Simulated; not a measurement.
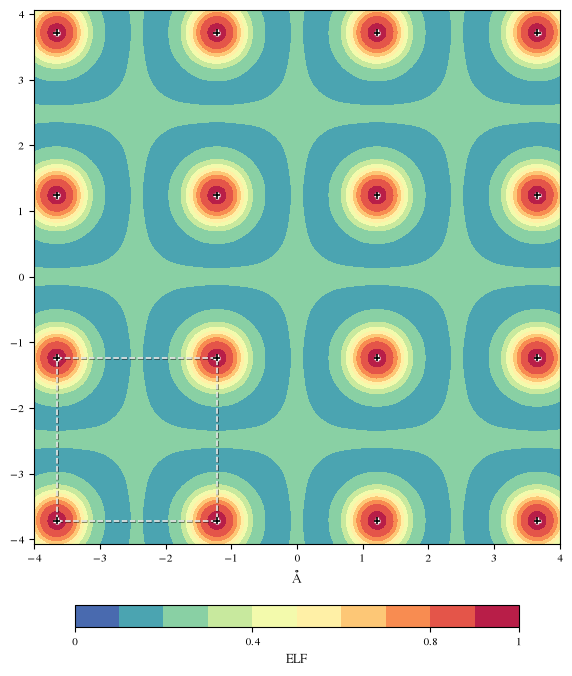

The ELF on a plane through atoms (crosses mark nuclei in the plane).

All numbers below come from DFT r2SCAN, scalar-relativistic, plane waves, PAW.

Candidates:
A. Cu, a = 2.44 Å, b = 7.96 Å, c = 2.48 Å, α = 90.00°, β = 90.00°, γ = 90.00°. Space group Cmcm; a cell that goes back to a database of computed crystals (as listed there, or changed since), not necessarily the ambient phase; computed without spin polarisation.
B. Si, a = 2.63 Å, b = 2.63 Å, c = 2.49 Å, α = 90.00°, β = 90.00°, γ = 120.00°. Space group P6/mmm; a cell that goes back to a database of computed crystals (as listed there, or changed since), not necessarily the ambient phase.

Which system is this?

Answer. Candidate A: Cu on the (010) plane of the conventional cell, which holds Cu. Cu–Cu (2.44 Å): the ELF is about 0.20 at the midpoint: no localised pair shows between them.

Wall-clock times: r2SCAN cell relaxation, 23 s on one thread of Arm Neoverse V2; r2SCAN single point (4 atoms), 82 s on 2 threads of Intel Xeon Platinum 8488C (Sapphire Rapids). This isn't a like-for-like benchmark. The hosts were shared, so the times are rough. The program was a development build.
